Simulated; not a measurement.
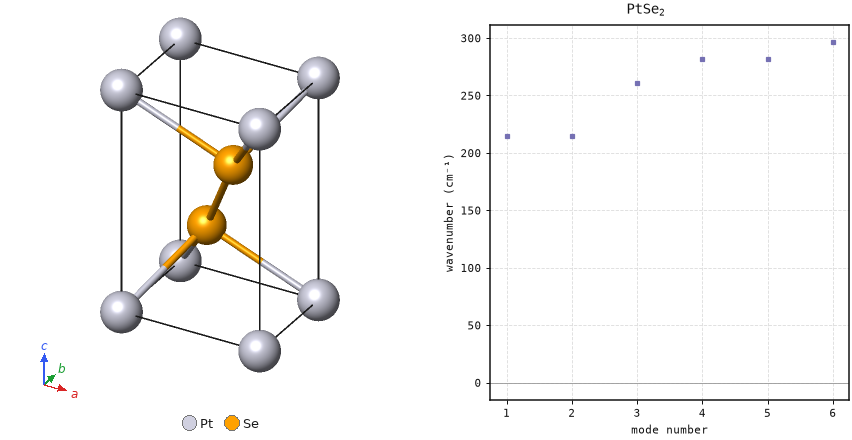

Computed with an electronic-structure code: harmonic phonon frequencies at the zone centre with atoms at rest in the given cell, without the long-range term of polar modes, the three translations left out, imaginary frequencies are negative; plane waves with PAW datasets, Γ-centred k mesh. Level: LDA, no spin polarisation.

```json
{"setting": "wave cutoff", "value": "420 eV"}
{"setting": "k mesh", "value": "12×12×8"}
{"setting": "occupations", "value": "Fermi–Dirac"}
{"setting": "smearing width", "value": "0.15 eV"}
{"setting": "pressure", "value": "40 GPa"}
{"setting": "phonon method", "value": "linear response"}
```

Starting cell:
```cif
data_structure
_symmetry_space_group_name_H-M 'P 1'
_symmetry_Int_Tables_number 1
_cell_length_a 3.5789
_cell_length_b 3.5789
_cell_length_c 4.0735
_cell_angle_alpha 90.000
_cell_angle_beta 90.000
_cell_angle_gamma 120.000
_cell_volume 45.18
loop_
_atom_site_label
_atom_site_type_symbol
_atom_site_fract_x
_atom_site_fract_y
_atom_site_fract_z
_atom_site_occupancy
Pt1 Pt 0.00000 0.00000 0.00000 1
Se1 Se 0.33333 0.66667 0.29675 1
Se2 Se 0.66667 0.33333 0.70325 1
```

Caption: Zone-centre optical phonon frequencies (the three acoustic modes are left out) for PtSe₂, space group P-3m1 (No. 164). The conventional cell is drawn beside the plot.

No frequency is imaginary, so the structure is stable to these displacements (zone-boundary modes weren't tested here). The highest mode lies at 296.2 cm⁻¹. The optical modes lie at 214.3 (×2), 260.8, 281.4 (×2), 296.2 cm⁻¹.

Note: metal sensitive to the k mesh.

Timing: the LDA phonon run behind this needed 2.6 min on one thread of Intel Xeon at 2.7 GHz, with a peak memory of 1.6 GiB. Launch command: `dft run input.yaml --threads 1 --pin off --max-ram 3072MiB --backend cpu --events-out ev --progress --plain --runs-dir out`. The host was shared, so the time is rough. The program was a development build.
